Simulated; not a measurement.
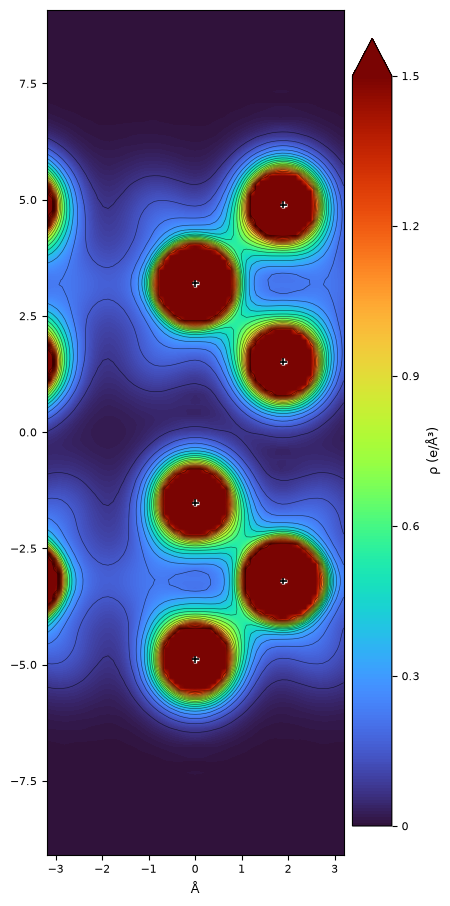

The valence pseudo-density on a plane through atoms (crosses mark nuclei in the plane).

Computed with DFT LDA, scalar-relativistic, plane waves, PAW.

Candidates:
A. CaBi₂, a = 4.65 Å, b = 16.66 Å, c = 4.46 Å, α = 90.00°, β = 90.00°, γ = 90.00°. Space group Cmcm; a structure from a database of computed crystals, not necessarily the ambient phase.
B. PbSe, a = 6.10 Å, b = 6.10 Å, c = 6.10 Å, α = 90.00°, β = 90.00°, γ = 90.00°. Space group Fm-3m; a structure from a database of computed crystals, not necessarily the ambient phase.
C. WSe₂ (slab), a = 3.28 Å, b = 3.28 Å, c = 45.53 Å, α = 90.00°, β = 90.00°, γ = 120.00°. Not relaxed (largest force component 0.6 eV/Å).

Q: Which system is this?

A: Candidate C: WSe₂ on the (110) plane of the calculation cell, a cut from vacuum to vacuum, which holds Se and W. W–Se (2.54 Å): ρ at the midpoint is about 0.55 e/Å³.

Cost: 3 timed runs behind this (inputs of 2 to 6 atoms) needed 1.6 to 33 s of wall time each, on 2 to 4 threads of various AMD EPYC and Intel Xeon processors. For example: LDA cell relaxation, 33 s on 4 threads. The hosts were shared, and the program was a development build.
